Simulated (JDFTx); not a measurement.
System: Tc.

The calculation's input:

```
lattice \
    5.1418877193    -2.5709438596     0.0000000000 \
    0.0000000000     4.4530053883     0.0000000000 \
    0.0000000000     0.0000000000    16.4610749377
coords-type Lattice
ion Tc     0.6666666667     0.3333333333     0.7500000000 1
ion Tc     0.0000000000     0.0000000000     0.5000000000 1
ion Tc     0.3333333333     0.6666666667     0.2500000000 1
ion Tc     0.0000000000     0.0000000000     0.0000000000 1

ion-species pseudo/Tc.upf
elec-cutoff 42 336
elec-ex-corr gga-PBEsol
kpoint-folding 11 11 3
elec-smearing Fermi 0.0018374661
elec-n-bands 39
electronic-SCF nIterations 100 energyDiffThreshold 1e-09
electronic-minimize nIterations 30 energyDiffThreshold 1e-7
forces-output-coords Cartesian

dump-name run.$VAR
dump End Ecomponents EigStats BandEigs Kpoints Forces Stress ElecDensity Dtot KEdensity
```

Command:

```sh
jdftx -c 1 -i Tc.in -o Tc.out
```

Below, planes, directions and counts refer to the conventional cell (a = 2.72 Å, b = 2.72 Å, c = 8.71 Å, α = 90.00°, β = 90.00°, γ = 120.00°).

Space group P6₃/mmc; a structure from a database of computed crystals, not necessarily the ambient phase.

Theory: Kohn-Sham DFT of a periodic cell, PBEsol, PseudoDojo-SR-PBEsol-0.4.1-standard (JDFTx 1.7.0 (patched build)).

Predict the valence pseudo-density and electron localisation function between the atoms.

Tc–Tc (2.69 Å): the density is about 0.41 e/Å³ at the midpoint; the ELF is about 0.30 at the midpoint.

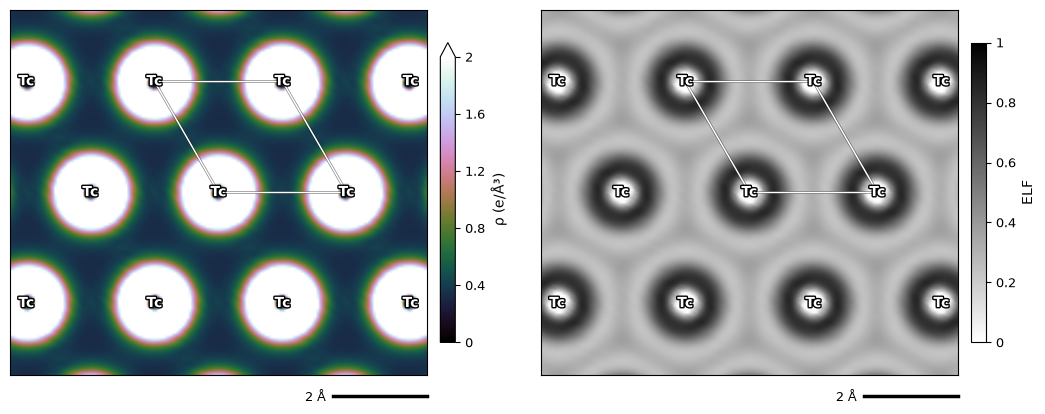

Computed valence pseudo-density and electron localisation function on the (001) plane of the conventional cell, in this order. 

In a pseudopotential calculation such maps are meaningful between the atoms, not at the nuclei.

Time and hardware: the PBEsol equation of state behind this (4 atoms in its input) took 1.7 min of wall time on one thread of AMD EPYC 9R45 (Zen 5). The host was shared with other jobs, which can slow a run.
